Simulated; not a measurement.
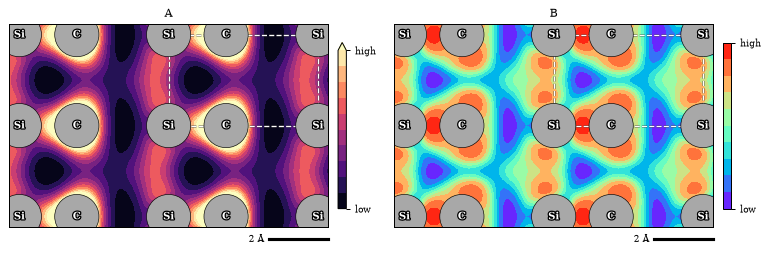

SiC: 2 fields on the (11̄0) plane of the conventional cell, with unlabelled colour scales. Grey discs cover the atomic cores.

Space group P6₃mc; not relaxed (largest force 0.8 eV/Å).

All numbers below come from Kohn-Sham DFT of a periodic cell, HSE06 form with a typed share of exact exchange, built-in PAW.

Input

```
crystal:
  lattice:
    - [3.076, 0.0, 0.0]
    - [-1.538, 2.663894142, 0.0]
    - [0.0, 0.0, 5.048]
  atoms:
    - { symbol: Si, position: [0.6666666667, 0.3333333333, 0.5] }
    - { symbol: Si, position: [0.3333333333, 0.6666666667, 0.0] }
    - { symbol: C, position: [0.6666666667, 0.3333333333, 0.885] }
    - { symbol: C, position: [0.3333333333, 0.6666666667, 0.385] }
hamiltonian:
  xc: { exchange: pbe, correlation: pbe, exx: { coeff: 0.25, omega: 0.4 } }
  pseudopotentials: { kind: paw }
kpoints:
  mp_grid: { grid: [5, 5, 3] }
scf:
  occupations: { method: fermi_dirac, width: 0.05 }
output:
  forces: true
  stress: true
  eigenvalues: true
  write_density: true
  write_potential: true
  elf: true
  volumetric_format: npy
```

Command:

```sh
dft run input.yaml --threads 2 --pin off --max-ram 5632MiB --backend cpu --events-out ev --progress --plain --runs-dir out
```

Below, planes, directions and counts refer to the conventional cell (a = 3.08 Å, b = 3.08 Å, c = 5.05 Å, α = 90.00°, β = 90.00°, γ = 120.00°).

Which field does each panel show? The fields are: electron localisation function and valence pseudo-density.

Answer. Panel A: valence pseudo-density. Panel B: electron localisation function. From the grid: Si–C (1.94 Å): ρ is about 0.82 e/Å³ halfway; the ELF peaks at about 0.95 between the atoms (localised, covalent bonding).

A run of the calculation behind this (4 atoms in its input) took 19 s (wall time) on 2 threads of Intel Xeon at 2.7 GHz, with a peak memory of 0.63 GiB. The host was shared, and the program was a development build.
